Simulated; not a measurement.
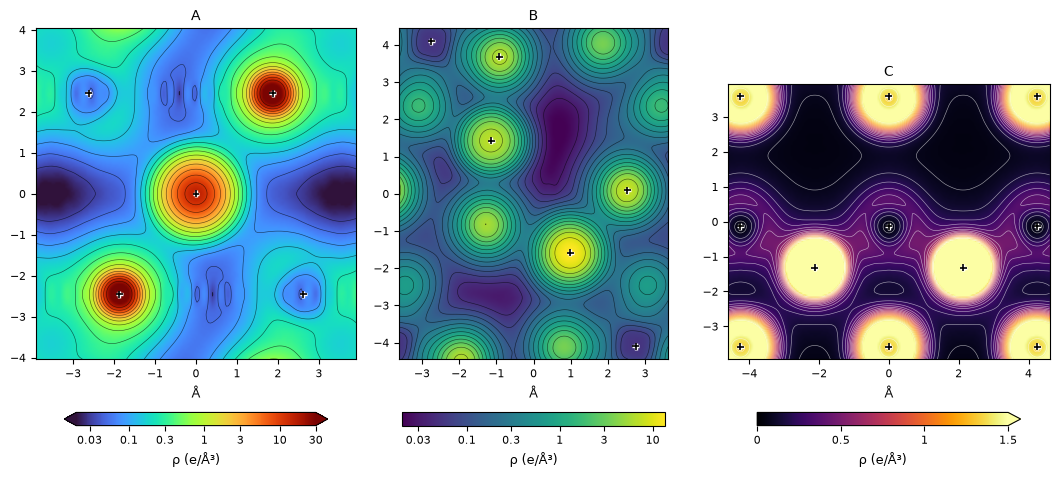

The valence charge density (pseudo) of 3 systems, each on a plane through atoms (crosses mark nuclei in the plane).

Level of theory: DFT PBE, scalar-relativistic, plane waves, PAW.

System 1: EuAl$_{2}$Ge$_{2}$, the (110) plane of the conventional cell. Space group P-3m1; no Hubbard U on the f states and no spin–orbit coupling; spin-polarised.

System 2: LaSiRu, the (100) plane of the conventional cell. Space group P4/nmm; computed without spin polarisation.

System 3: CaGdAlO$_{4}$ (cell with a defect), the (101) plane of the calculation cell. Spin-polarised.

```cif
data_structure
_symmetry_space_group_name_H-M 'P 1'
_symmetry_Int_Tables_number 1
_cell_length_a 5.2200
_cell_length_b 6.5300
_cell_length_c 8.2536
_cell_angle_alpha 82.739
_cell_angle_beta 71.565
_cell_angle_gamma 66.441
_cell_volume 244.65
loop_
_atom_site_label
_atom_site_type_symbol
_atom_site_fract_x
_atom_site_fract_y
_atom_site_fract_z
_atom_site_occupancy
Al1 Al 0.64362 0.04744 0.66659 1
Al2 Al 0.32798 0.01417 0.33903 1
Al3 Al 0.99245 0.01412 0.99417 1
Ca1 Ca 0.01386 0.30729 0.66658 1
Ca2 Ca 0.69616 0.29352 0.33934 1
Ca3 Ca 0.34480 0.29355 0.99393 1
Gd1 Gd 0.29843 0.73788 0.66655 1
Gd2 Gd 0.00770 0.69695 0.30076 1
Gd3 Gd 0.62983 0.69695 0.03238 1
O1 O 0.40889 0.69212 0.36024 1
O2 O 0.23343 0.69207 0.97311 1
O3 O 0.48953 0.35520 0.66667 1
O4 O 0.23520 0.31672 0.38093 1
O5 O 0.78272 0.31659 0.95210 1
O6 O 0.00362 0.03506 0.52643 1
O7 O 0.67630 0.98185 0.16652 1
O8 O 0.29608 0.03483 0.80682 1
O9 O 0.82583 0.90327 0.82527 1
O10 O 0.60528 0.90373 0.50773 1
O11 O 0.15749 0.01943 0.16664 1
O12 O 0.92503 0.48422 0.16660 1
```

Match each panel to its system.

Answer. Panel A is system 1, EuAl$_{2}$Ge$_{2}$: the plane holds Eu, Al and Ge. Eu–Ge (3.09 Å): ρ at the midpoint is about 0.17 e/Å³. Panel B is system 3, CaGdAlO$_{4}$: the plane holds Al, Ca, Gd and O. Panel C is system 2, LaSiRu: the plane holds La, Si and Ru. Si–Ru (2.44 Å): ρ is about 0.52 e/Å³ halfway.

Wall times: PBE cell relaxation (2 runs, 5 to 6 atoms), 22 to 25 s each on 8 threads of Arm Neoverse V1; PBE relaxation (21 atoms), 61 s on 8 threads of Arm Neoverse V2. Launch command: `dft run input.yaml --threads 8 --pin off --max-ram 14336MiB --backend cpu --events-out ev --progress --plain --runs-dir out`. Each time covers all that its run computed. The hosts were shared, and the program was a development build.
